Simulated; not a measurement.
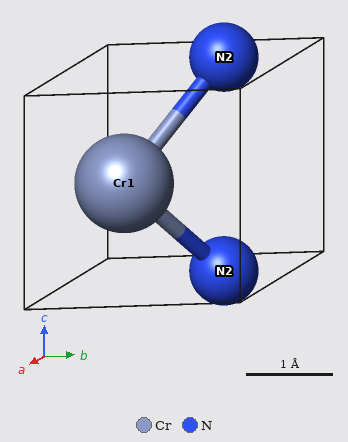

**Figure 1.** The input geometry of run 1 (ball-and-stick view of the cell of the calculation, seen slightly off an axis; atoms are numbered from 1 in the order of the input).

## CrN: one change and its effect

System: CrN (P-6m2, 2 atoms in the cell).
Method of run 1: DFT PBEsol, scalar-relativistic, plane waves, PAW, no spin polarisation.

The structure derives from a Materials Project entry. Text and figures count atoms from 1; the logs count them from 0 in places.

The input, run 1:
```yaml
crystal:
  lattice:
    - [2.538196384, 0.0, 0.0]
    - [-1.269098192, 2.1981425483, 0.0]
    - [0.0, 0.0, 2.57894308]
  atoms:
    - { symbol: Cr, position: [0.6666666667, 0.3333333333, 0.5] }
    - { symbol: "N", position: [0.3333333333, 0.6666666667, 0.0] }
basis:
  ecutwfc: 420
kpoints:
  mp_grid: { grid: [21, 21, 18] }
hamiltonian:
  xc: pbesol
scf:
  occupations: { method: gaussian, width: 0.15 }
output:
  forces: true
  stress: true
  eigenvalues: true
```

Hardware: 1 thread of an Arm (aarch64) CPU, shared host.

Output, shortened to warnings, some set-up lines, iterations and results (run 1):
```
Basis set: ecut = 420 eV, 267 PW (Γ), exchange–correlation on 36×36×36 points (8 copies of the dense FFT grid, shifted against one another)
Symmetry: 12 space group operations
k-points: 480 of 7938 (time reversal used)
Initial density: superposition of atomic densities (neutral atoms: chi_scale 0, normalization atom), corrected by the library's trained network
[...]
SCF iter   1: F=—  HF=-3728.996302 eV  |F-HF|=—  |Δ(HF+E_count)|=         —  Δρ=3.94e-2  dr2=2.14e-1  ethr=1.77e-3  ⟨swp⟩=4.4  Hψ=28849  notcnv=0
SCF iter   2: F=—  HF=-3728.979281 eV  |F-HF|=—  |Δ(HF+E_count)|=   1.70e-2  Δρ=2.77e-2  dr2=1.14e-1  ethr=1.12e-3  ⟨swp⟩=1.0  Hψ=10560  notcnv=0
SCF iter   3: F=—  HF=-3728.960218 eV  |F-HF|=—  |Δ(HF+E_count)|=   1.91e-2  Δρ=2.79e-3  dr2=6.82e-4  ethr=5.99e-4  ⟨swp⟩=2.0  Hψ=8098  notcnv=0
SCF iter   4: F=—  HF=-3728.960093 eV  |F-HF|=—  |Δ(HF+E_count)|=   1.24e-4  Δρ=1.51e-3  dr2=1.94e-4  ethr=3.59e-6  ⟨swp⟩=2.0  Hψ=12925  notcnv=0  defer=37
SCF iter   5: F=—  HF=-3728.960031 eV  |F-HF|=—  |Δ(HF+E_count)|=   6.18e-5  Δρ=5.99e-5  dr2=1.93e-7  ethr=1.02e-6  ⟨swp⟩=3.0  Hψ=11530  notcnv=0  defer=37
SCF iter   6: F=—  HF=-3728.960054 eV  |F-HF|=—  |Δ(HF+E_count)|=   2.26e-5  Δρ=2.19e-5  dr2=3.64e-8  ethr=5.26e-10  ⟨swp⟩=5.9  Hψ=29138  notcnv=0
SCF iter   7: F=-3728.960054 eV  HF=-3728.960054 eV  |F-HF|=6.76e-10  |Δ(HF+E_count)|=   1.52e-8  Δρ=3.57e-6  dr2=8.63e-10  ethr=1.92e-10  ⟨swp⟩=2.0  Hψ=22451  notcnv=0
SCF 1 converged in 7 iterations: F = -3728.960054 eV  dr2 = 8.63e-10
SCF converged after 7 iterations
Free energy (F): -3728.960054 eV
Harris-Foulkes:  -3728.960054 eV  (|F-HF|=6.76e-10)
Internal energy: -3728.947694 eV  (E = F + TS)
E sigma→0 (E₀):  -3728.953874 eV
Entropy (-TS):   -0.012360 eV (-6.180 meV/atom)
Fermi energy:    22.081529 eV
--- Per-component energies (eV) ---
  E_band       = -68.755758
  E_kinetic    = 482.369794
  E_local      = -1199.413023  (includes V_loc(G=0)·N_el)
  E_nonlocal   = 126.708134
  E_hartree    = 519.260982
  E_xc         = -201.513213
  E_vxc        = -258.173772  (∫ρ·V_xc dr)
  E_paw        = -1290.233829  (= ΣΔE_a)
  E_vpaw       = -258.768886  (= ΣTr[D̂ρ^β])
  E_aug_tail   = 0.000586  (compensation charges beyond the density's cutoff)
  E_ewald      = -2166.315222
  E_core_change = 0.188098  (= ΣΔE_core)
  E_smearing   = -0.012360  (= −TS)
  E_closure    = 0.000000  (closes the sum)
  Σ components = -3728.960054   (vs F -3728.960054, Δ=0.00e0)
--- Forces (eV/Å), atoms counted from 1 ---
  atom   1  Cr    -0.00000000    -0.00000000     0.00000000
  atom   2  N      0.00000000     0.00000000     0.00000000
  max |Σ_I F_I| component: 2.01e-16 eV/Å
--- Stress (GPa, compression-positive) ---
       46.115897       0.000000       0.000000
        0.000000      46.115897       0.000000
        0.000000       0.000000      12.603730
  P = ⅓ Tr σ = 34.9452 GPa (349.452 kbar)
```

Run 2 used a changed input.

The two runs side by side:

```csv
quantity,run 1,run 2
outcome,converged,converged
free energy per atom (eV),−1864.4800,−1864.3773
"energy per atom, smearing taken to zero (eV)",−1864.4769,−1864.3741
gap on the mesh (eV),0.00,0.00
pressure (GPa),34.95,69.30
volume per atom (Å³),7.19,6.83
largest force (eV/Å),0.000,0.000
SCF iterations,7,7
irreducible k-points,480,480
plane waves at Γ,267,255
wall time (shared host),19 s,18 s
```

Which change of the input explains these differences?

The change (lines with − go, lines with + come):
```diff
-    - [0.0, 0.0, 2.57894308]
+    - [0.0, 0.0, 2.449995926]
```

With the same functional and potentials, run 2 lies 102.7 meV per atom higher. The pressure goes from 34.95 to 69.30 GPa. The volume per atom goes from 7.19 to 6.83 Å³. The number of SCF iterations is the same. The plane waves at Γ go from 267 to 255.

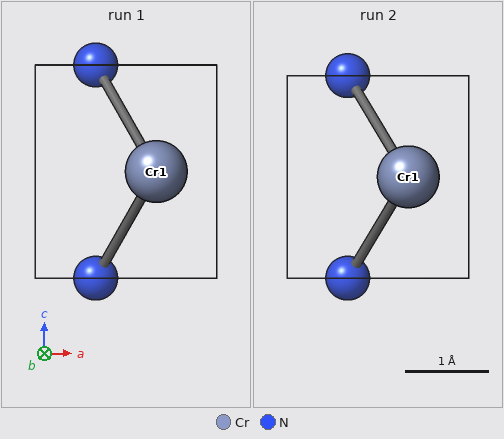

**Figure 2.** The two input geometries at one scale (ball-and-stick view of the cell of the calculation, along the b axis). No atom moves by more than 0.005 Å relative to the cell. The drawn cell changes as follows: a = b stay at 2.538 Å, c 2.579 → 2.450 Å (−5.0 %); the volume changes by −5.0 %. Among the contacts that change: Cr–Cr 2.579 → 2.450 Å, Cr–N 1.952 → 1.910 Å.

Output, shortened to warnings, some set-up lines, iterations and results (run 2):
```
Basis set: ecut = 420 eV, 255 PW (Γ), exchange–correlation on 36×36×36 points (8 copies of the dense FFT grid, shifted against one another)
Symmetry: 12 space group operations
k-points: 480 of 7938 (time reversal used)
Initial density: superposition of atomic densities (neutral atoms: chi_scale 0, normalization atom), corrected by the library's trained network
[...]
SCF iter   1: F=—  HF=-3728.797789 eV  |F-HF|=—  |Δ(HF+E_count)|=         —  Δρ=4.40e-2  dr2=2.44e-1  ethr=1.77e-3  ⟨swp⟩=4.5  Hψ=29175  notcnv=0
SCF iter   2: F=—  HF=-3728.777038 eV  |F-HF|=—  |Δ(HF+E_count)|=   2.08e-2  Δρ=3.05e-2  dr2=1.26e-1  ethr=1.28e-3  ⟨swp⟩=1.0  Hψ=10560  notcnv=0
SCF iter   3: F=—  HF=-3728.754675 eV  |F-HF|=—  |Δ(HF+E_count)|=   2.24e-2  Δρ=2.74e-3  dr2=5.86e-4  ethr=6.63e-4  ⟨swp⟩=2.0  Hψ=8452  notcnv=0
SCF iter   4: F=—  HF=-3728.754615 eV  |F-HF|=—  |Δ(HF+E_count)|=   5.98e-5  Δρ=1.38e-3  dr2=1.47e-4  ethr=3.08e-6  ⟨swp⟩=2.6  Hψ=13898  notcnv=0  defer=47
SCF iter   5: F=—  HF=-3728.754561 eV  |F-HF|=—  |Δ(HF+E_count)|=   5.39e-5  Δρ=6.56e-5  dr2=2.98e-7  ethr=7.75e-7  ⟨swp⟩=2.3  Hψ=10449  notcnv=0  defer=47
SCF iter   6: F=—  HF=-3728.754569 eV  |F-HF|=—  |Δ(HF+E_count)|=   7.63e-6  Δρ=2.48e-5  dr2=4.29e-8  ethr=5.26e-10  ⟨swp⟩=6.0  Hψ=29300  notcnv=0
SCF iter   7: F=-3728.754569 eV  HF=-3728.754569 eV  |F-HF|=5.17e-10  |Δ(HF+E_count)|=   1.35e-8  Δρ=2.94e-6  dr2=6.78e-10  ethr=2.26e-10  ⟨swp⟩=2.0  Hψ=22821  notcnv=0
SCF 1 converged in 7 iterations: F = -3728.754569 eV  dr2 = 6.78e-10
SCF converged after 7 iterations
Free energy (F): -3728.754569 eV
Harris-Foulkes:  -3728.754569 eV  (|F-HF|=5.17e-10)
Internal energy: -3728.741643 eV  (E = F + TS)
E sigma→0 (E₀):  -3728.748106 eV
Entropy (-TS):   -0.012925 eV (-6.463 meV/atom)
Fermi energy:    23.487043 eV
--- Per-component energies (eV) ---
  E_band       = -46.726974
  E_kinetic    = 486.708168
  E_local      = -1155.522133  (includes V_loc(G=0)·N_el)
  E_nonlocal   = 128.038816
  E_hartree    = 507.060494
  E_xc         = -202.647900
  E_vxc        = -259.688777  (∫ρ·V_xc dr)
  E_paw        = -1291.311761  (= ΣΔE_a)
  E_vpaw       = -260.384196  (= ΣTr[D̂ρ^β])
  E_aug_tail   = 0.000477  (compensation charges beyond the density's cutoff)
  E_ewald      = -2201.255903
  E_core_change = 0.188098  (= ΣΔE_core)
  E_smearing   = -0.012925  (= −TS)
  E_closure    = -0.000000  (closes the sum)
  Σ components = -3728.754569   (vs F -3728.754569, Δ=0.00e0)
--- Forces (eV/Å), atoms counted from 1 ---
  atom   1  Cr     0.00000000    -0.00000000     0.00000000
  atom   2  N      0.00000000    -0.00000000     0.00000000
  max |Σ_I F_I| component: 3.93e-16 eV/Å
--- Stress (GPa, compression-positive) ---
       62.911656      -0.000000      -0.000000
       -0.000000      62.911656      -0.000000
       -0.000000      -0.000000      82.067468
  P = ⅓ Tr σ = 69.2969 GPa (692.969 kbar)
```

For both runs: The run has no spin polarisation, so a magnetic state may lie lower. For run 2: The cell is under a pressure of 69 GPa at this level, so it is not at its volume of zero pressure.
